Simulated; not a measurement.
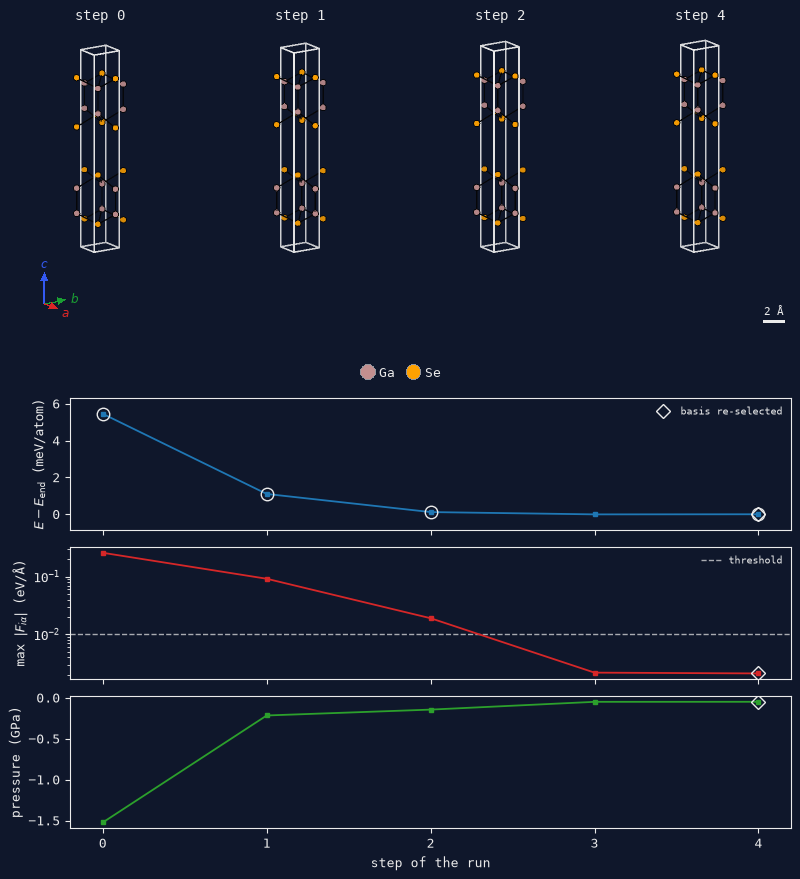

Frames of a relaxation of crystalline GaSe (set up in P6_3/mmc), marked on the history of the run. The picture is a ball-and-stick view of the cell of the calculation, seen slightly off an axis.

The calculation used DFT PBE, scalar-relativistic, plane waves, PAW. Set-up: plane-wave cutoff 420 eV; k-point mesh 12 × 12 × 2; occupations gaussian; smearing width 0.02 eV; no spin polarisation; cell relaxed at fixed volume; force threshold 0.01 eV/Å; at most 30 steps.

### What happens along the run?

The largest moves relative to the cell, 0.091 Å, are those of Se atoms. By element the largest moves are Se 0.091 Å, Ga 0.047 Å. The drawn cell changes at constant volume: a = b 3.864 → 3.816 Å (−1.2 %), c 19.533 → 20.025 Å (+2.5 %). Near-neighbour distances that change, for instance: Ga–Se 2.527 → 2.495 Å, Ga–Ga 2.500 → 2.469 Å. The space group stays P6_3/mmc (No. 194). After 3 accepted moves (4 points after the start) the energy has fallen by 5.5 meV per atom. Largest force component: 0.26 eV/Å at the start, 0.0021 eV/Å at the end. Pressure: −1.52 GPa at the start and −0.05 GPa at the end. The SCF was repeated once at an unchanged geometry on a basis and grid sized afresh for the cell, which shifted the energy by less than 0.05 meV per atom at most. From step 0 to 1: Se atoms move most (0.08 Å), energy −4.3 meV per atom. From step 1 to 2: energy −1.0 meV per atom. From step 2 to 4: energy −0.1 meV per atom.

```csv
step,"E − E(0), meV/atom","largest force component, eV/Å","pressure, GPa",note
0,0.00,0.2582,-1.52,
1,-4.35,0.0917,-0.22,
2,-5.33,0.0190,-0.14,
3,-5.46,0.0022,-0.05,
4,-5.45,0.0021,-0.05,"same geometry, new basis"
```

Limits of the set-up: layers or molecules are held without a dispersion correction, so any spacing between them is unreliable.
